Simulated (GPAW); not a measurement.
# In2Au (Fm-3m) in GPAW: a series of runs, part 2 of 2

GPAW 26.7.0.

## (5) Single point, PBE

run.py reads:

```python
from ase import Atoms
from ase.dft.bandgap import bandgap
from ase.io import write
from ase.units import Bohr, GPa
from gpaw import GPAW, PW
from gpaw.elf import elf_from_dft_calculation

atoms = Atoms(['Au', 'In', 'In'],
              cell=[[0.0, 3.251, 3.251],
                    [3.251, 0.0, 3.251],
                    [3.251, 3.251, 0.0]],
              scaled_positions=[[0.0, 0.0, 0.0],
                                [0.75, 0.75, 0.75],
                                [0.25, 0.25, 0.25]],
              pbc=True)

calc = GPAW(mode=PW(600),
            xc='PBE',
            kpts={'size': (7, 7, 7), 'gamma': True},
            occupations={'name': 'methfessel-paxton', 'order': 0, 'width': 0.020999999999999998},
            nbands=32,
            convergence={'density': 1e-05, 'energy': 1e-05},
            maxiter=150,
            txt='gpaw.txt')
atoms.calc = calc
energy = atoms.get_potential_energy()
forces = atoms.get_forces()
stress = atoms.get_stress()
calc.write('gs.gpw')
write('result.traj', atoms)
print(f'Energy: {energy:.6f} eV')
print('Forces (eV/A):')
print(forces.round(4))
print('Stress (GPa):', (stress / GPa).round(3))
print('Fermi level:', round(calc.get_fermi_level(), 4), 'eV')
print(f'Gap: {bandgap(calc)[0]:.4f} eV, direct: {bandgap(calc, direct=True)[0]:.4f} eV')

# fields on the real-space grid
write('density.cube', atoms, data=calc.get_pseudo_density() * Bohr**3)
write('potential.cube', atoms, data=calc.get_electrostatic_potential())
write('elf.cube', atoms, data=elf_from_dft_calculation(calc).data)
```

Potentials or basis: GPAW PAW data sets (gpaw-data 1.2.1), pw.

On the command line:

```console
$ OMP_NUM_THREADS=1 python run.py
```

gpaw.txt:

```text
__  _  _
 | _ |_)|_||  |
 |__||  | ||/\| - 26.7.0

Input parameters:
  mode=PW(ecut=600.0),
  convergence={'density': 1e-05, 'energy': 1e-05},
  kpts=MonkhorstPack(size=(7, 7, 7), gamma=True),
  maxiter=150,
  nbands=32,
  occupations=Occupations(name='methfessel-paxton', order=0, width=0.020999999999999998),
  xc=XC(name='PBE')

Diagonalizing LCAO Hamiltonian
Converting LCAO to pw mode

                      In

            In

       Au

Atoms  # Å, Bohr magnetons
|   | symbol |        x |        y |        z |    initial magnetic moments |
|---|--------|----------|----------|----------|-----------------------------|
| 0 |     Au | 0.000000 | 0.000000 | 0.000000 | ( 0.0000,  0.0000,  0.0000) |
| 1 |     In | 4.876500 | 4.876500 | 4.876500 | ( 0.0000,  0.0000,  0.0000) |
| 2 |     In | 1.625500 | 1.625500 | 1.625500 | ( 0.0000,  0.0000,  0.0000) |

Unit cell  # Å
| periodic |        x |        y |        z |  lengths |    angles |
|----------|----------|----------|----------|----------|-----------|
|      yes | 0.000000 | 3.251000 | 3.251000 | 4.597608 | 60.000000 |
|      yes | 3.251000 | 0.000000 | 3.251000 | 4.597608 | 60.000000 |
|      yes | 3.251000 | 3.251000 | 0.000000 | 4.597608 | 60.000000 |

Number of symmetries: 48
Symmetry operations  # r_c * U_cc + t_c -> r_c
|    | kind |            matrix            |
|----|------|------------------------------|
|  0 |  σ   |  1, 0, 0,  1, 0,-1,  1,-1, 0 |
|  1 |  C2  |  1, 0, 0,  1,-1, 0,  1, 0,-1 |
|  2 |  E   |  1, 0, 0,  0, 1, 0,  0, 0, 1 |
[... 175 lines left out ...]
- Maximum [total energy] change in last 3 cyles: 1e-05 eV / valence electron
- Maximum integral of absolute [eigenst]ate change: 4e-08 eV^2 / valence electron
maximum number of iterations: 150

SCF iterations
|iter     | |      energy | eigst |  dens |
|---------|-|-------------|-------|-------|
|iter:   1| |  -10.222536 | -0.06 |       |
|iter:   2| |   -9.985606 | -2.10 | -1.19 |
|iter:   3| |   -9.416515 | -1.89 | -1.24 |
|iter:   4| |   -9.397970 | -3.15 | -1.71 |
|iter:   5| |   -9.393503 | -3.63 | -2.02 |
|iter:   6| |   -9.393568 | -5.11 | -2.80 |
|iter:   7| |   -9.393588c| -5.66 | -3.29 |
|iter:   8| |   -9.393588c| -7.73c| -4.55 |
|iter:   9| |   -9.393588c| -7.51c| -4.72 |
|iter:  10| |   -9.393588c| -8.31c| -5.50c|

Converged in 10 steps
Energy contributions relative to reference atoms: (reference = -836549.110430)

Energy contributions:
  Kinetic:          15.649628
  Coulomb:         -14.533469
  Zero:              0.488079
  External:          0.000000
  Xc:              -10.997592
  Entropy:          -0.000469
  Spinorbit:         0.000000
  ----------------------------
  Free energy:      -9.393823
  Extrapolated:     -9.393588

dipole moment: (-22.671197, -22.671197, -22.671197)  # |e|*Ang

Fermi level: 7.912
Eigenvalues  # (at kpt = [0.000, 0.000, 0.000])
| band index |      eig [eV] | occ [0-2] |
|------------|---------------|-----------|
|          0 |        -6.995 |     2.000 |
|        ... |               |           |
|          8 |        -6.353 |     2.000 |
|          9 |        -6.353 |     2.000 |
|         10 |        -2.149 |     2.000 |
|         11 |         2.183 |     2.000 |
|         12 |         2.183 |     2.000 |
|         13 |         2.183 |     2.000 |
[... 8 lines left out ...]
|         22 |        11.614 |     0.000 |
|         23 |        12.110 |     0.000 |
|        ... |               |           |
|         31 |        25.442 |     0.000 |

No gap
No difference between direct/indirect transitions

Forces  # eV/Ang
|        x |        y |        z |
|----------|----------|----------|
|  0.00000 | -0.00000 |  0.00000 |  # Au   0
| -0.00000 |  0.00000 | -0.00000 |  # In   1
|  0.00000 | -0.00000 | -0.00000 |  # In   2

Stress tensor  # eV/Ang^3
|         x |         y |         z |
|-----------|-----------|-----------|
| -0.032345 | -0.000000 |  0.000000 |
| -0.000000 | -0.032345 |  0.000000 |
|  0.000000 |  0.000000 | -0.032345 |

# Writing to gs.gpw (mode='')
```

stdout:

```text
Energy: -9.393588 eV
Forces (eV/A):
[[ 0. -0.  0.]
 [-0.  0. -0.]
 [ 0. -0. -0.]]
Stress (GPa): [-5.182 -5.182 -5.182  0.     0.    -0.   ]
Fermi level: 7.9119 eV
Gap: 0.0000 eV, direct: 0.0000 eV
```

It took 33 s on 1 thread of Arm Neoverse V1, shared host; peak memory 0.21 GiB.

Results:

* Free energy: -9.3938 eV
* Pressure: 5.2 GPa
* Band gap on the k mesh: none (metal or under the smearing width)

The maps below are laid out on the conventional cell.

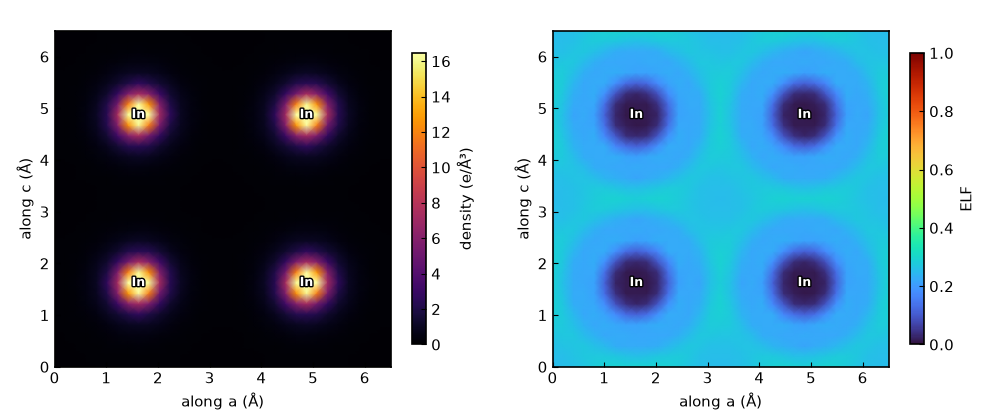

Density (left) and ELF (right) in the ac plane at y = 0.250 (fractional), which holds In. Only atoms in the plane are labelled; the density scale stops at 16.47 e/Å³. Both are smooth PAW fields of the valence electrons: close to the nuclei they are not physical.

Caveat: with these Cu and Au data sets, volumes or pressures lay over 1.5 % or 2 GPa off other programs in two to four cells of ten. Spin-orbit coupling is left out, which matters for the levels of Au.

## (6) Overview

| smearing | gap on the mesh (eV) | pressure (GPa) |
| --- | --- | --- |
| gaussian 0.018 eV | none | 5.2 |
| gaussian 0.019 eV | none | 5.2 |
| gaussian 0.02 eV | none | 5.2 |
| gaussian 0.021 eV | none | 5.2 |

Alike in all rows: task single point; level PBE; potentials or basis GPAW PAW data sets (gpaw-data 1.2.1), pw; no spin polarisation; cell as given; k mesh 7 × 7 × 7; cutoff (eV) 600.

Every run on the cell as given and a fine mesh finds a metal.

Caveats: with these Cu and Au data sets, volumes or pressures lay over 1.5 % or 2 GPa off other programs in two to four cells of ten.

Total energies depend on the potentials used, so only differences within one code and one set of settings carry meaning.
